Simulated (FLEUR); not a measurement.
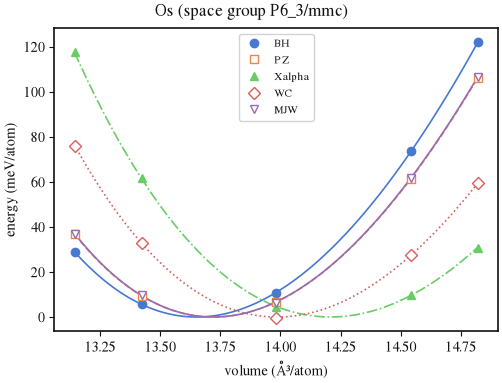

The picture above shows the energy against volume, with one curve for each functional, for Os (space group P6_3/mmc).

Computed with FLEUR MaX-R8.1 (later development tree): all-electron LAPW DFT, no spin polarisation; energies at scaled volumes of the given cell, shape and fractions fixed, counted from the fit's minimum, third-order Birch-Murnaghan fit. All runs: no spin polarisation.

- k mesh: 11×11×6
- occupations: Fermi–Dirac
- smearing width: 0.05 eV
- potentials: all electron

Tabulate the plotted points.

BH:
| volume (Å³/atom) | energy (meV/atom) |
| --- | --- |
| 13.14 | 29 |
| 13.42 | 6 |
| 13.98 | 11 |
| 14.54 | 74 |
| 14.82 | 122 |

PZ:
| volume (Å³/atom) | energy (meV/atom) |
| --- | --- |
| 13.14 | 36.81 |
| 13.42 | 9.44 |
| 13.98 | 6.67 |
| 14.54 | 61.30 |
| 14.82 | 106.27 |

Xalpha:
| volume (Å³/atom) | energy (meV/atom) |
| --- | --- |
| 13.14 | 117 |
| 13.42 | 62 |
| 13.98 | 4 |
| 14.54 | 10 |
| 14.82 | 31 |

WC:
| volume (Å³/atom) | energy (meV/atom) |
| --- | --- |
| 13.14 | 76.13 |
| 13.42 | 32.89 |
| 13.98 | −0.29 |
| 14.54 | 27.67 |
| 14.82 | 59.45 |

MJW:
| volume (Å³/atom) | energy (meV/atom) |
| --- | --- |
| 13.14 | 37 |
| 13.42 | 10 |
| 13.98 | 6 |
| 14.54 | 62 |
| 14.82 | 107 |

Note: the atomic fractions, and in a volume scan the shape, are frozen while scaling, which makes layered, chain and framework solids too stiff.
